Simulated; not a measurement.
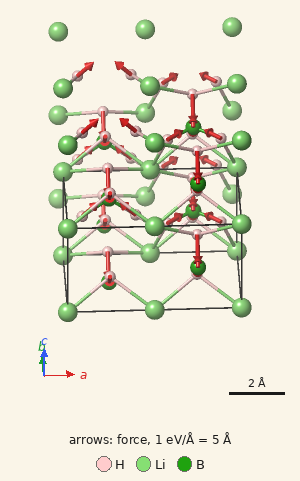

Starting geometry of solid LiBH4 (set up in Ama2) with the computed forces as red arrows. Style: ball-and-stick. Shown: the cell of the calculation, repeated 1 × 2 × 2 with one cell outlined, from a free direction.

The start goes back to a measured structure.

Level of theory: DFT, PAW plane waves, r2SCAN. (plane-wave cutoff 500 eV; k-point mesh 3 × 5 × 5; occupations fermi dirac; smearing width 0.1 eV; no spin polarisation; cell and atoms relaxed; at most 40 steps)

Q: What follows when this structure is relaxed?

A: It isn't relaxed: the largest force vector, on H atoms, is 0.23 eV/Å. The final displacements follow the starting forces only in part (cosine between the two patterns 0.61). The largest moves relative to the cell, 0.11 Å, are those of H atoms. By element the largest moves are H 0.11 Å, Li 0.05 Å, B 0.01 Å. Cell: a 6.433 → 6.274 Å (−2.5 %), b = c 3.738 → 3.993 Å (+6.8 %). Volume +11.3 %. Near-neighbour distances that change, for instance: H–Li 1.986 → 2.036 Å, H–Li 2.065 → 2.075 Å, B–H 1.226 → 1.219 Å, H–Li 1.992 → 1.998 Å. Among the angles between lasting bonds that change: H–Li–H 172.5° → 163.1°, Li–H–B 100.3° → 106.7°, Li–H–Li 107.7° → 103.5°. The space group stays Ama2 (No. 40). Over 7 accepted moves (9 points after the start) the energy falls by 0.150 eV per cell of the calculation. Largest force component: 0.22 eV/Å at the start, 0.0014 eV/Å at the end. Pressure: 1.81 GPa at the start and 0.01 GPa at the end. At 2 points the geometry stayed and the basis and grid were re-selected for the new cell (energy shift of 4.7 meV per cell of the calculation at most each time). The run took 100 s on 2 threads of Arm Neoverse N1 (shared host), peak memory 0.57 GiB.
